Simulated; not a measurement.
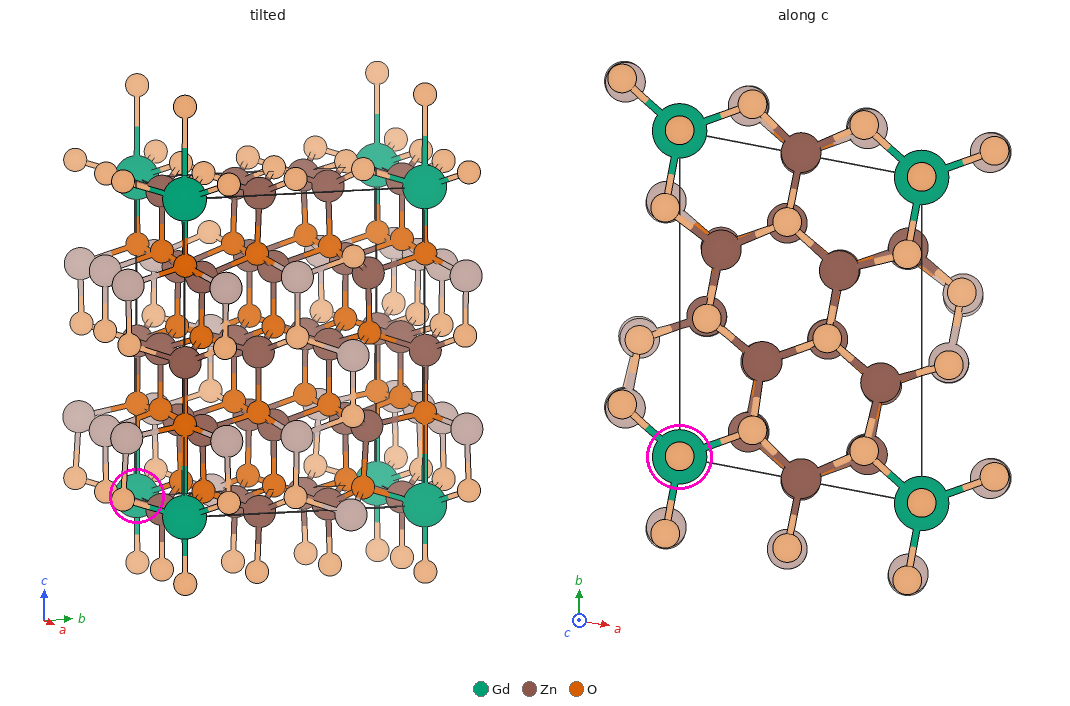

Structure drawing (ball-and-stick), viewed slightly off an axis and along the c axis. Atoms at the boundary of the cell (the run's own, in a reduced setting) (the box) are drawn once for each face, edge or corner they touch. Bonded neighbours in the next cells are drawn too, in fainter colours.

The composition is GdZn23O24.

> What is Zn bonded to?

Each Zn has four O in a distorted tetrahedral arrangement.

> Is the bonded network molecular, chain-like, layered or three-dimensional?

The bonds build a three-dimensional framework.

Provenance: a measured structure from the Crystallography Open Database, repeated into a supercell with a point defect put in. The atoms were relaxed in a fixed cell with DFT, PBE, plane-wave PAW, scalar-relativistic.

At this level of theory the run's own cell isn't at rest (compressed, at 8 GPa), so its distances can differ from those at equilibrium, the more so the softer the solid.

Time and hardware: the run behind this (48 atoms in its input) needed 11 min (wall time) on 4 threads of Arm Neoverse V1, with a peak memory of 4.7 GiB. The host was shared with other jobs. The program was a development build.
